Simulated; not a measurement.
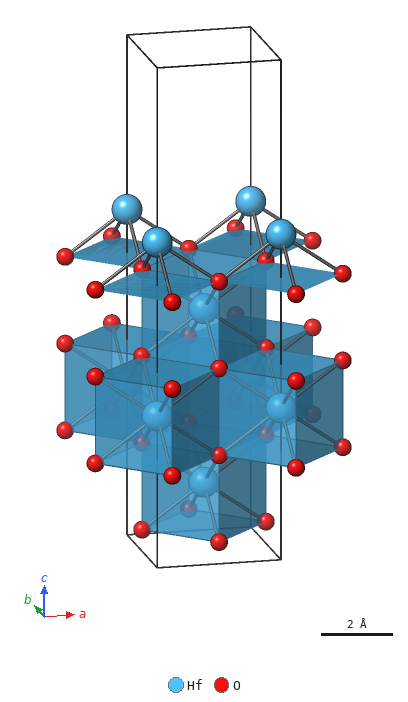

The input geometry (polyhedral view of the cell of the calculation, seen slightly off an axis; polyhedra are completed across the faces of the cell). An atom can appear more than once, as a periodic image.

**Run report: HfO2, single-point calculation**

- system: HfO2 (P4mm, 12 atoms in the cell)
- method: DFT PBE, scalar-relativistic, plane waves, PAW, no spin polarisation

The structure derives from an entry of the Crystallography Open Database. It belongs to a series of runs on one base structure; here: the crystal opened by +4.50 A across the cut. Figures and captions count atoms from 1; the log counts them from 0 in places.

### Input
```yaml
crystal:
  lattice:
    - [-2.5575, -2.5575, 0.0]
    - [2.5575, -2.5575, 0.0]
    - [0.0, 0.0, 14.73]
  atoms:
    - { symbol: Hf, position: [0.0, 0.0, 0.6510947047] }
    - { symbol: Hf, position: [0.5, 0.5, 0.1302189409] }
    - { symbol: Hf, position: [0.0, 0.0, 0.3038441955] }
    - { symbol: Hf, position: [0.5, 0.5, 0.4774694501] }
    - { symbol: O, position: [0.5, 0.0, 0.0434063136] }
    - { symbol: O, position: [0.0, 0.5, 0.2170315682] }
    - { symbol: O, position: [0.5, 0.0, 0.3906568228] }
    - { symbol: O, position: [0.0, 0.5, 0.5642820774] }
    - { symbol: O, position: [0.5, 0.0, 0.2170315682] }
    - { symbol: O, position: [0.0, 0.5, 0.3906568228] }
    - { symbol: O, position: [0.5, 0.0, 0.5642820774] }
    - { symbol: O, position: [0.0, 0.5, 0.0434063136] }
basis:
  ecutwfc: 420
kpoints:
  mp_grid: { grid: [6, 6, 3] }
hamiltonian:
  xc: pbe
scf:
  occupations: { method: gaussian, width: 0.05 }
output:
  forces: true
  stress: true
  eigenvalues: true
  write_density: true
  write_potential: true
  elf: true
  volumetric_format: npy
```

Launch command:
```bash
dft run input.yaml --threads 2 --pin off --max-ram 5120MiB --backend cpu --events-out ev --progress --plain --runs-dir out
```

### What the program printed
```
Engine: dft, aarch64-unknown-linux-gnu
Pseudopotentials: kind: paw
Pseudopotential: Hf, paw, valence charge 26, recommended cutoff 420 eV (normal), Hf.paw
Pseudopotential: O, paw, valence charge 6, recommended cutoff 420 eV (normal), O.paw
Functional definition: PBE
  parameter kappa = 0.804
  parameter beta = 0.06672455060314922
  exchange = pbe_x(kappa = kappa, mu = beta*pi^2/3)
  correlation = pbe_c(beta = beta)
Crystal: 12 atoms, lattice volume = 192.692 Å³
Basis set: ecut = 420 eV, 3713 PW (Γ), exchange–correlation on 50×50×200 points (8 copies of the dense FFT grid, shifted against one another)
Bands: 92, of which v1, the nominal top of the filled ones, is band 76 counted from 1 (75 counted from 0)
Symmetry: 8 space group operations
Space group: P4mm (ITA 99), of the structure as read, at distance tolerance 5.8e-5 Å
k-points: 20 of 108 (time reversal used)
Non-local potential: Hf, projectors of the file, l = 0: 3, l = 1: 2, l = 2: 2, l = 3: 3
Non-local potential: O, projectors of the file, l = 0: 2, l = 1: 2, l = 2: 1
PAW form: soft (Blöchl's): semilocal exchange-correlation on the pseudo side does not see the compensation charge
PAW one-centre angular grid: Hf, 590 points (default); XC on 64 Gauss nodes
PAW one-centre angular grid: O, 110 points (default); XC on 64 Gauss nodes
Initial density: superposition of atomic densities (neutral atoms: chi_scale 0, normalization atom), corrected by the library's trained network
Initial wavefunctions: pseudopotential atomic-orbital guess
Functional: x = pbe(κ = 0.804, μ = 0.2195149727645171), c = pbe(β = 0.06672455060314922)
SCF iter   1: F=—  HF=-67439.374278 eV  |F-HF|=—  |Δ(HF+E_count)|=         —  Δρ=7.19e-2  dr2=6.97e1  ethr=1.77e-3  ⟨swp⟩=5.5  Hψ=6137  notcnv=0  defer=78
preconditioner: auto → Resta (q_TF=auto, 2.623 Å⁻¹)  ε∞=4.4  [insulator: Δε(μ)=0.678 eV  Ē_g=17.315 eV  σ=0.050 eV  W_gap=1.00  n_scr=68 (ndim 8)  ℏωp=32.1 eV  f_vac=0.243  D(μ)=0.00/eV (n_scr^D=0)  ε∞_Penn≈4.4  vacuum switching on, ρ_ref=2.2e-2 e/Å³]
SCF iter   2: F=—  HF=-67471.950914 eV  |F-HF|=—  |Δ(HF+E_count)|=    3.26e1  Δρ=3.28e-1  dr2=1.95e3  ethr=1.77e-3  ⟨swp⟩=4.0  Hψ=3726  notcnv=0  defer=226  recentre
preconditioner: auto → LDOS  [metal: Δε(μ)=0.064 eV  Ē_g=17.262 eV  σ=0.050 eV  W_gap=0.48  n_scr=68 (ndim 8)  ℏωp=32.1 eV  f_vac=0.267  D(μ)=4.76/eV (n_scr^D=28)  β→1.0]
SCF iter   3: F=—  HF=-67437.800080 eV  |F-HF|=—  |Δ(HF+E_count)|=    3.42e1  Δρ=6.09e-2  dr2=6.16e1  ethr=1.77e-3  ⟨swp⟩=3.0  Hψ=3757  notcnv=0  defer=146
SCF iter   4: F=—  HF=-67435.809528 eV  |F-HF|=—  |Δ(HF+E_count)|=    1.99e0  Δρ=1.68e-2  dr2=5.48e-1  ethr=1.77e-3  ⟨swp⟩=2.1  Hψ=2232  notcnv=0  defer=198
SCF iter   5: F=—  HF=-67435.873568 eV  |F-HF|=—  |Δ(HF+E_count)|=   6.40e-2  Δρ=1.91e-2  dr2=8.25e0  ethr=3.60e-4  ⟨swp⟩=2.2  Hψ=2386  notcnv=0  defer=197  recentre
SCF iter   6: F=—  HF=-67435.720989 eV  |F-HF|=—  |Δ(HF+E_count)|=   1.53e-1  Δρ=1.11e-2  dr2=1.64e0  ethr=3.60e-4  ⟨swp⟩=2.8  Hψ=2071  notcnv=0  defer=197
SCF iter   7: F=—  HF=-67435.708661 eV  |F-HF|=—  |Δ(HF+E_count)|=   1.23e-2  Δρ=7.04e-3  dr2=4.99e-1  ethr=3.60e-4  ⟨swp⟩=2.1  Hψ=2228  notcnv=0  defer=192
SCF iter   8: F=—  HF=-67435.719294 eV  |F-HF|=—  |Δ(HF+E_count)|=   1.06e-2  Δρ=7.23e-3  dr2=1.59e-1  ethr=3.28e-4  ⟨swp⟩=2.0  Hψ=2084  notcnv=0  defer=192
SCF iter   9: F=—  HF=-67435.708505 eV  |F-HF|=—  |Δ(HF+E_count)|=   1.08e-2  Δρ=7.55e-3  dr2=3.91e-1  ethr=1.04e-4  ⟨swp⟩=2.0  Hψ=2210  notcnv=0  defer=194  recentre
SCF iter  10: F=—  HF=-67435.700605 eV  |F-HF|=—  |Δ(HF+E_count)|=   7.90e-3  Δρ=1.59e-3  dr2=1.04e-2  ethr=1.04e-4  ⟨swp⟩=1.0  Hψ=1646  notcnv=0  defer=194
SCF iter  11: F=—  HF=-67435.699300 eV  |F-HF|=—  |Δ(HF+E_count)|=   1.31e-3  Δρ=4.44e-4  dr2=9.92e-4  ethr=6.85e-6  ⟨swp⟩=2.1  Hψ=2052  notcnv=0  defer=194
SCF iter  12: F=—  HF=-67435.699210 eV  |F-HF|=—  |Δ(HF+E_count)|=   9.01e-5  Δρ=1.63e-4  dr2=2.16e-4  ethr=6.53e-7  ⟨swp⟩=2.0  Hψ=2781  notcnv=0  defer=194
SCF iter  13: F=—  HF=-67435.699183 eV  |F-HF|=—  |Δ(HF+E_count)|=   2.69e-5  Δρ=5.23e-5  dr2=2.27e-5  ethr=1.42e-7  ⟨swp⟩=2.0  Hψ=2439  notcnv=0  defer=194
SCF iter  14: F=—  HF=-67435.699206 eV  |F-HF|=—  |Δ(HF+E_count)|=   2.34e-5  Δρ=2.60e-5  dr2=3.30e-6  ethr=1.49e-8  ⟨swp⟩=2.0  Hψ=2442  notcnv=0  defer=194
SCF iter  15: F=—  HF=-67435.699206 eV  |F-HF|=—  |Δ(HF+E_count)|=   1.33e-8  Δρ=1.50e-5  dr2=5.29e-7  ethr=2.17e-9  ⟨swp⟩=2.0  Hψ=2801  notcnv=0  defer=194
SCF iter  16: F=-67435.699206 eV  HF=-67435.699206 eV  |F-HF|=9.97e-9  |Δ(HF+E_count)|=   2.50e-8  Δρ=6.16e-6  dr2=5.97e-8  ethr=6.58e-11  ⟨swp⟩=17.1  Hψ=17140  notcnv=0
SCF 1 converged in 16 iterations: F = -67435.699206 eV  dr2 = 5.97e-8
  greatest PAW one-centre occupation: 0.999 electrons in one spin orbital (limit 2), on the Hf atom at site 2 (counted from 0), in its partial waves of l = 3
```

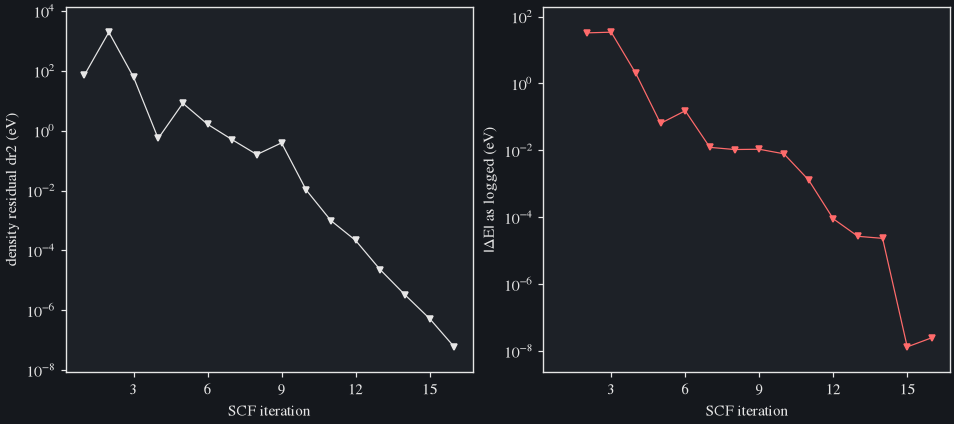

Convergence of the self-consistent field: density residual dr2 and size of the energy change against the SCF iteration. The residual falls unevenly and jumps up by a factor of two or more 3 times on the way down.

```
WARN: The input density's exchange-correlation potential varies sharply where the density is thin. Do not read a vacuum level from v_tot or v_xc, or from such a field of the output density. On a cell that repeats whose density bears no net charge and no dipole along the vacuum's axis use v_es (v_loc + v_h of the components); under efield.dipole_correction with no amplitude use v_es + v_field, which holds any external_charges[].barrier, or the levels of the report's work_function block, which leave it out; under a non-zero efield.amplitude the vacuum is tilted and has no level; on a cell that repeats and bears such a dipole with no correction it is tilted too, and efield.dipole_correction with no amplitude gives each side of its ramp a level where efield: is served; in a cell that repeats whose density bears a net charge (total_charge, or a fill off its count) it is curved and has none; of a slab under crystal.periodic whose density bears no net charge use v_es, which has a level on each side, short of where the two are joined; of another it falls or rises all the way out and has none; of a slab beside external_charges read slab_vacuum_level instead, which it has where they leave it neutral. The grid or the basis barely resolves most such structure, and the values can differ between equally converged runs; as a rule a tighter scf.convergence.dr2_threshold does not remove it. Where the density itself ripples (under the LDA too) a higher basis.ecutwfc lessens it. The files hold the spikes' plane waves up to the density's cutoff. Files: v_tot and the like, and their columns of v_z.tsv (output.write_potential); v_xc and the like, and their columns of v_comp_z.tsv (output.write_potential_components); where files of the output density stand in their place, no point of their own thin density is over the threshold below, and this is of outcome.potential() and, of a run that writes arrays (npy), the arrays of these names. Measured: with its Gaussian average of σ = 0.25 Å subtracted twice, the exchange-correlation potential is over 0.1 eV at 167 of the grid points where the equally averaged density (valence and model cores) is under 1e-3 e/Å³, and 0.699 eV at the most among them, at an averaged density of 9.1e-4 e/Å³. See output.write_potential in the manual, Limitations
SCF converged after 16 iterations
Free energy (F): -67435.699206 eV
Harris-Foulkes:  -67435.699206 eV  (|F-HF|=9.97e-9)
Internal energy: -67435.691553 eV  (E = F + TS)
E sigma→0 (E₀):  -67435.695379 eV
Entropy (-TS):   -0.007654 eV (-0.638 meV/atom)
Fermi energy:    9.687911 eV
--- Per-component energies (eV) ---
  E_band       = -929.205514
  E_kinetic    = 3059.942528
  E_local      = -61058.695945  (includes V_loc(G=0)·N_el)
  E_nonlocal   = -4591.281693
  E_hartree    = 29018.463740
  E_xc         = -1780.789579
  E_vxc        = -1805.364194  (∫ρ·V_xc dr)
  E_paw        = -28964.853835  (= ΣΔE_a)
  E_vpaw       = 5429.245905  (= ΣTr[D̂ρ^β])
  E_aug_tail   = 0.019490  (compensation charges beyond the density's cutoff)
  E_ewald      = -3118.496260
  E_smearing   = -0.007654  (= −TS)
  E_closure    = -0.000000  (closes the sum)
  Σ components = -67435.699206   (vs F -67435.699206, Δ=0.00e0)
--- Forces (eV/Å), atoms counted from 1 ---
  atom   1  Hf     0.00000000    -0.00000000    -2.56066208
  atom   2  Hf     0.00000000     0.00000000    -2.58168756
  atom   3  Hf     0.00000000     0.00000000    -2.45712497
  atom   4  Hf    -0.00000000     0.00000000    -2.16493133
  atom   5  O     -0.00000000    -0.00000000     0.62158896
  atom   6  O      0.00000000    -0.00000000     1.34115815
  atom   7  O     -0.00000000    -0.00000000     1.24967572
  atom   8  O     -0.00000000     0.00000000     1.66986161
  atom   9  O      0.00000000     0.00000000     1.34115815
  atom  10  O     -0.00000000     0.00000000     1.24967572
  atom  11  O     -0.00000000    -0.00000000     1.66986161
  atom  12  O     -0.00000000     0.00000000     0.62158896
  max |Σ_I F_I| component: 1.63e-4 eV/Å
--- Stress (GPa, compression-positive) ---
       -6.689078       0.000000       0.000000
        0.000000      -6.689078      -0.000000
        0.000000       0.000000      -4.496074
  P = ⅓ Tr σ = -5.9581 GPa (-59.581 kbar)
--- Band table (eV; the first three rows and the last of 20) ---
  k-point 0: bands = ["-54.3393", "-53.4416", "-52.3229", "-51.1276", "-23.0009", "-22.8425", "-22.8425", "-22.1783", "-22.0370", "-22.0370", "-21.0724", "-20.9146", "-20.9146", "-19.8633", "-19.7205", "-19.7205", "-10.7616", "-9.4609", "-9.4188", "-8.2768", "-8.2306", "-7.0836", "-6.7609", "-5.6078", "-4.2978", "-4.2978", "-4.2785", "-4.2690", "-4.2690", "-4.2591", "-4.2265", "-3.3388", "-3.3388", "-3.3199", "-3.3061", "-3.3061", "-3.3036", "-3.2273", "-2.2198", "-2.2198", "-2.2033", "-2.1868", "-2.1868", "-2.1846", "-2.1076", "-1.0314", "-1.0314", "-1.0095", "-0.9989", "-0.9989", "-0.9969", "-0.9084", "1.9958", "2.5453", "2.5453", "3.1048", "3.7278", "3.7278", "3.9681", "4.9041", "4.9041", "5.0354", "5.9545", "6.0759", "6.0759", "6.8294", "6.8294", "6.9702", "7.4134", "7.4134", "8.4549", "8.5835", "8.5835", "8.9223", "9.5542", "10.0022", "10.0022", "10.6946", "11.5384", "11.8155", "12.0005", "12.3595", "12.9060", "13.2207", "13.2207", "13.3844", "14.2421", "14.4029", "14.7080", "15.6129", "15.8204", "16.2749"]
  k-point 1: bands = ["-54.3393", "-53.4416", "-52.3229", "-51.1276", "-23.0009", "-22.8425", "-22.8425", "-22.1783", "-22.0370", "-22.0370", "-21.0724", "-20.9146", "-20.9146", "-19.8633", "-19.7205", "-19.7205", "-10.7616", "-9.4609", "-9.4188", "-8.2768", "-8.2306", "-7.0836", "-6.7609", "-5.6078", "-4.2978", "-4.2978", "-4.2785", "-4.2690", "-4.2690", "-4.2591", "-4.2265", "-3.3388", "-3.3388", "-3.3199", "-3.3061", "-3.3061", "-3.3036", "-3.2273", "-2.2198", "-2.2198", "-2.2033", "-2.1868", "-2.1868", "-2.1846", "-2.1076", "-1.0314", "-1.0314", "-1.0095", "-0.9989", "-0.9989", "-0.9969", "-0.9084", "1.9958", "2.5452", "2.5452", "3.1045", "3.7277", "3.7277", "3.9670", "4.9041", "4.9041", "5.0352", "5.9588", "6.0758", "6.0758", "6.8294", "6.8294", "6.9701", "7.4134", "7.4134", "8.4088", "8.5835", "8.5835", "8.9751", "9.5532", "10.0022", "10.0022", "10.6873", "11.5384", "11.8132", "12.0007", "12.3595", "12.9078", "13.2206", "13.2206", "13.3844", "14.2326", "14.3379", "14.7080", "15.8195", "15.8822", "16.2748"]
  k-point 2: bands = ["-54.3384", "-53.4406", "-52.3219", "-51.1266", "-22.9953", "-22.8805", "-22.8400", "-22.1661", "-22.0941", "-22.0344", "-21.0595", "-20.9722", "-20.9120", "-19.8510", "-19.7778", "-19.7181", "-10.6136", "-9.4707", "-9.3394", "-8.2936", "-8.1750", "-7.1433", "-6.7007", "-5.6934", "-4.2982", "-4.2959", "-4.2792", "-4.2706", "-4.2687", "-4.2602", "-4.2311", "-3.3372", "-3.3332", "-3.3198", "-3.3112", "-3.3059", "-3.3043", "-3.2448", "-2.2183", "-2.2139", "-2.2031", "-2.1921", "-2.1869", "-2.1849", "-2.1255", "-1.0299", "-1.0255", "-1.0103", "-1.0036", "-0.9992", "-0.9970", "-0.9291", "2.2532", "2.6940", "2.7930", "3.1646", "3.8169", "3.8854", "4.1888", "4.9625", "4.9682", "5.2412", "5.7248", "5.7790", "6.1960", "6.7481", "6.7533", "6.9736", "7.1722", "7.2099", "8.1607", "8.2945", "8.6030", "9.1802", "9.4852", "9.7084", "9.7193", "10.6484", "11.5907", "11.7295", "12.1366", "12.2956", "13.1232", "13.1931", "13.3025", "13.5845", "14.4483", "14.7899", "14.9365", "15.4799", "15.8044", "16.2333"]
  k-point 19: bands = ["-54.3326", "-53.4335", "-52.3148", "-51.1194", "-22.9931", "-22.9931", "-22.9298", "-22.2451", "-22.2451", "-22.0820", "-21.1244", "-21.1244", "-20.9726", "-19.9304", "-19.9304", "-19.7701", "-9.7012", "-9.7012", "-8.5747", "-8.5747", "-7.4306", "-7.4306", "-6.1135", "-6.1135", "-4.2919", "-4.2919", "-4.2781", "-4.2699", "-4.2682", "-4.2658", "-4.2658", "-3.3243", "-3.3239", "-3.3228", "-3.3202", "-3.3202", "-3.2993", "-3.2993", "-2.2058", "-2.2051", "-2.2044", "-2.2004", "-2.2004", "-2.1807", "-2.1807", "-1.0202", "-1.0166", "-1.0160", "-1.0122", "-1.0122", "-0.9911", "-0.9911", "1.7178", "1.7278", "3.0898", "3.2440", "4.4160", "4.4160", "4.4517", "4.6078", "5.6955", "5.6955", "6.0177", "6.1505", "6.5713", "6.6039", "6.9245", "6.9245", "7.1488", "7.6836", "8.2628", "8.8263", "8.9578", "8.9578", "9.8577", "9.9270", "10.5526", "10.5526", "10.7008", "11.6730", "11.8877", "12.5714", "13.3586", "13.7386", "13.9642", "14.5143", "14.5143", "14.6746", "14.9703", "15.1003", "15.6927", "15.7633"]
```

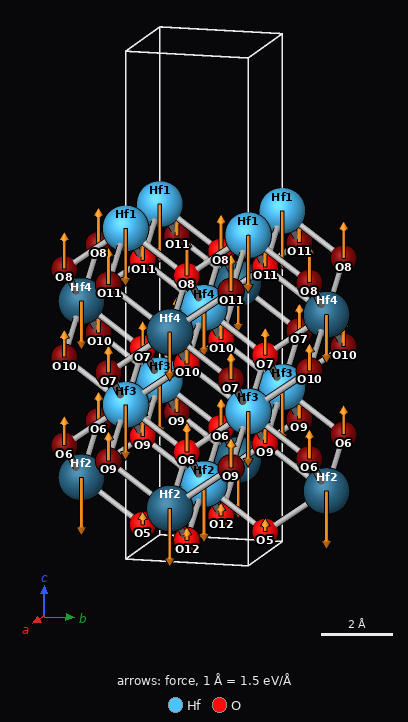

Forces on the atoms as orange arrows (ball-and-stick view of the cell of the calculation, seen slightly off an axis; neighbours outside the cell are drawn fainter; atoms are numbered from 1 in the order of the input). The largest act on Hf2 (2.58 eV/Å); Hf1 (2.56 eV/Å); Hf3 (2.46 eV/Å); Hf4 (2.16 eV/Å), among others. The geometry is not a stationary point of this energy.

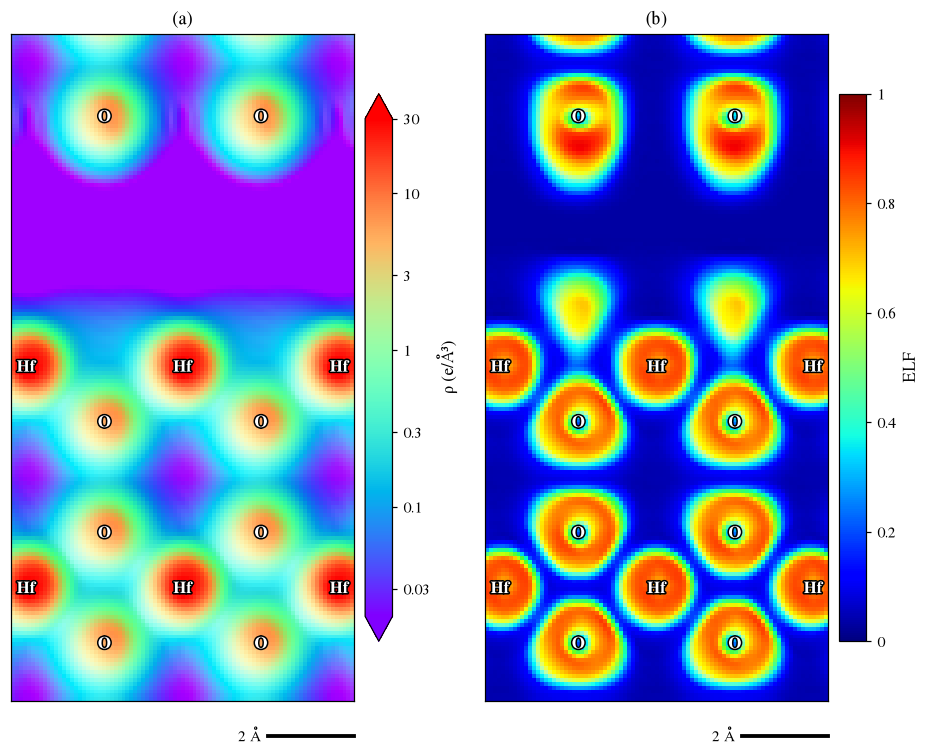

(a) valence electron density; (b) electron localisation function on the (010) plane of the conventional cell. The section cuts through Hf and O sites. Hf–O (2.21 Å): the density is about 0.56 e/Å³ at the midpoint; the ELF peaks at about 0.85 in the valence shell of O, 0.6 Å from its nucleus, and drops to about 0.20 between the two atoms; no shared pair; the contact is polar. The density dies away to nearly zero in the voids. The strong features right at Hf lie inside the PAW spheres (semicore, d or f shells) and say nothing about bonding. The plotted fields are those of the smooth pseudo-waves, so they aren't physical inside the PAW spheres.

### Summary

```json
{"quantity": "outcome", "value": "converged"}
{"quantity": "space group (tolerance 0.01 Å)", "value": "P4mm (99)"}
{"quantity": "electrons treated", "value": "152"}
{"quantity": "free energy", "value": "−67435.6992 eV"}
{"quantity": "Fermi energy", "value": "9.688 eV"}
{"quantity": "gap on the k-point mesh", "value": "none (metallic)"}
{"quantity": "pressure", "value": "−5.96 GPa"}
{"quantity": "largest force (length of the vector)", "value": "2.582 eV/Å"}
{"quantity": "hardware", "value": "2 threads of Arm Neoverse V2, 24 GiB of memory available, shared host"}
{"quantity": "wall time", "value": "33 s (CPU time 66 s)"}
{"quantity": "peak memory", "value": "0.62 GiB"}
```

Warnings of the run: the exchange-correlation potential is rough where the density is thin. Spin–orbit coupling is left out, which matters for Hf. The cell is under a tension of 6.0 GPa at this level, so it is not at its volume of zero pressure.
